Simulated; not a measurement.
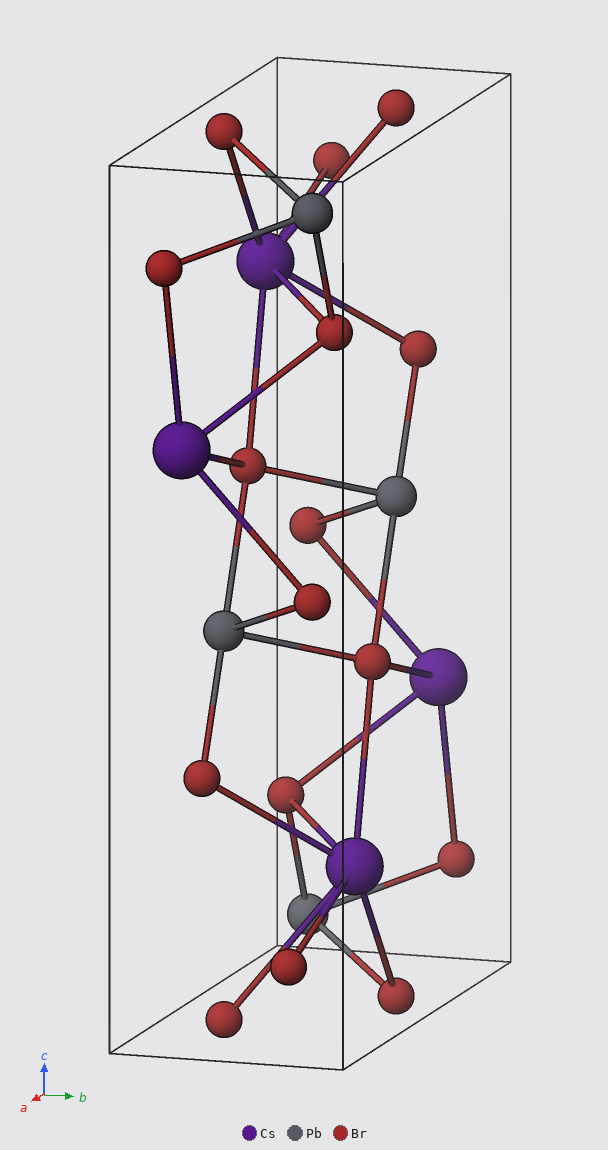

The structure above is drawn in ball-and-stick style and viewed slightly off an axis. The edges of the conventional unit cell are marked.

Edges and angles: a = 10.098 Å, b = 4.654 Å, c = 17.201 Å, α = 90.00°, β = 90.00°, γ = 90.00°.

The composition is CsPbBr₃.

State the space group and its number.

Answer. Pnma (No. 62), with Cs on 4c, Pb on 4c, Br on 4c, Br on 4c and Br on 4c.

Does the bonding give isolated units, chains, sheets or a framework?

Answer. With all bonds counted the structure is a three-dimensional framework. Leaving out the bonds to Cs, what remains is PbBr3 chains along [010].

Starting structure: a structure listed in the Materials Project. The final geometry of a relaxation with DFT, PBE, plane waves, PAW is shown.

Timing: the PBE relaxation behind this (20 atoms in its input) needed 76 s of wall time on one NVIDIA H100 GPU, with 2 threads of AMD EPYC 7R13 (Zen 3). The host was shared, and the program was a development build.
